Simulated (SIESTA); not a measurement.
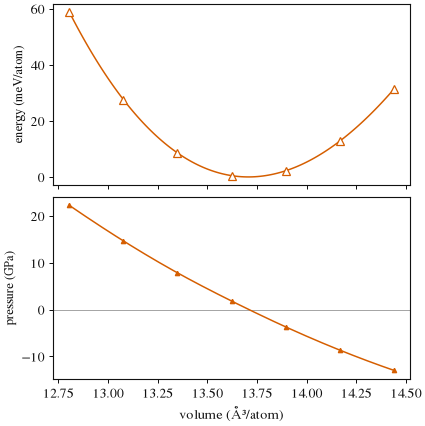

Caption: Energy and pressure against volume for Ta₂N, space group P-3m1 (No. 164).

A third-order Birch–Murnaghan fit gives V0 = 13.71 Å³/atom, B0 = 281 GPa and B′ = 4.4. The energy is 58.84 meV/atom at volume 12.80 Å³/atom and 31.31 meV/atom at 14.44 Å³/atom; the lowest computed point is at volume 13.62 Å³/atom (0.49 meV/atom). The pressure falls from 22.25 GPa at volume 12.80 Å³/atom to −12.98 GPa at 14.44 Å³/atom, and changes sign near 13.71 Å³/atom.

Computed with SIESTA 5.4.2: DFT in numerical atomic orbitals with pseudopotentials, no spin polarisation; energies at scaled volumes of the given cell, shape and fractions fixed, counted from the fit's minimum, third-order Birch-Murnaghan fit. Level: PBE.

```json
{"setting": "k mesh", "value": "10×10×6"}
{"setting": "occupations", "value": "Fermi–Dirac"}
{"setting": "smearing width", "value": "0.05 eV"}
{"setting": "potentials", "value": "PseudoDojo 0.4 standard, converted to PSML, two zetas on semicore shells"}
{"setting": "program settings", "value": "basis DZP, mesh cutoff 800 Ry"}
```

Cell as given: a = 3.113 Å, b = 3.113 Å, c = 4.870 Å, α = 90.00°, β = 90.00°, γ = 120.00°; 3 atoms.

Caveats: mulliken charges mean little with such far-reaching orbitals; short basis over semicore shells; the atomic fractions, and in a volume scan the shape, are frozen while scaling, which makes layered, chain and framework solids too stiff.

A run of the PBE equation of state behind this (3 atoms in its input) took 8.2 min of wall time on one thread of Intel Xeon 6975P-C (Granite Rapids). The host was shared with other jobs.
